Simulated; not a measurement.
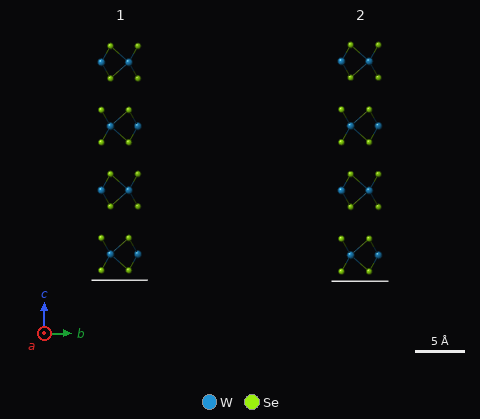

Two geometries of crystalline WSe2 (set up in P-3m1), drawn at one scale. One is the start of a relaxation, the other its converged end. The picture is a ball-and-stick view of the 2 × 2 repeat of the cell, outlined in the plane, without the vacuum, seen along the a axis.

These are results of DFT PBEsol, scalar-relativistic, plane waves, PAW, not measurements. Settings: plane-wave cutoff 420 eV; k-point mesh 12 × 12 × 1; occupations gaussian; smearing width 0.02 eV; no spin polarisation; cell relaxed at fixed volume; force threshold 0.01 eV/Å; at most 30 steps.

Which of the two is the end point?

Answer. Structure 2 is the relaxed one. Case: volume × 0.94, shape and atoms relaxed. The energy falls by 9.1 meV per atom in 5 accepted moves (6 points after the start). The largest force component goes from 0.57 to 0.0086 eV/Å. At 1 point the geometry stayed and the basis and grid were re-selected for the new cell (energy shift of less than 0.05 meV per atom at most each time). The largest moves relative to the cell and the layer's centre, 0.11 Å, are those of Se atoms. By element the largest moves are Se 0.11 Å, W 0.10 Å. In the plane the drawn cell goes a 6.474 → 6.543 Å (+1.1 %), b 6.474 → 6.543 Å (+1.1 %). Among the contacts that change: W–W 3.237 → 3.272 Å, Se–W 2.496 → 2.522 Å. The space group stays P-3m1 (No. 164). Cost: 2 min on 2 threads of Oxide Virtual Turin-like Processor (Zen 5), with other jobs on the host, peak memory 1.1 GiB.

Limits of the set-up: without a dispersion correction the spacing of layers or molecules that only dispersion holds together is unreliable.
